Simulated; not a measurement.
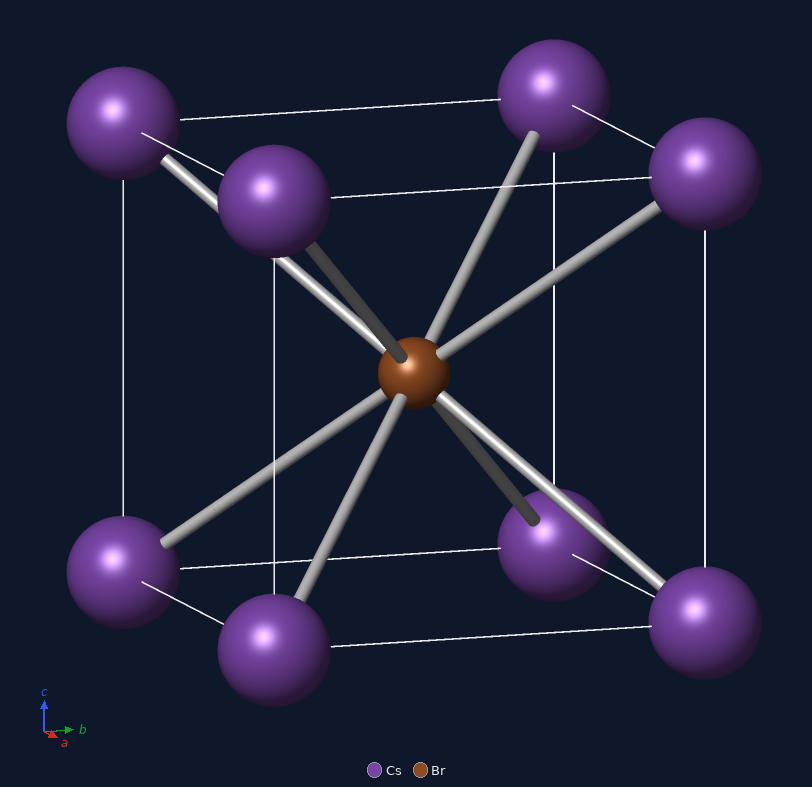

Drawn in the ball-and-stick manner and seen slightly off an axis. Atoms at the boundary of the conventional unit cell (the box) are drawn once for each face, edge or corner they touch.

Bond cut-offs: Br–Cs up to 4.73 Å (cut-off distances).

### Count the atoms and give the formula.

CsBr. The cell holds 1 Cs, 1 Br, counting shared atoms by their share.

### Which Bravais lattice does it have?

Primitive cubic.

### What are the neighbours of Br?

Eight Cs in a cubic arrangement.

### What extended units do the bonds make?

The bonds build a three-dimensional framework.

The structure was taken from a structure based on an entry of the Crystallography Open Database. The cell was then strained or its atoms displaced on purpose. An electronic-structure calculation with the program was run on it.

Cost: a run of the PBE single point behind this (2 atoms in its input) needed 1.9 s of wall time on one thread of Arm Neoverse V1. The host was shared with other jobs. The program was a development build.
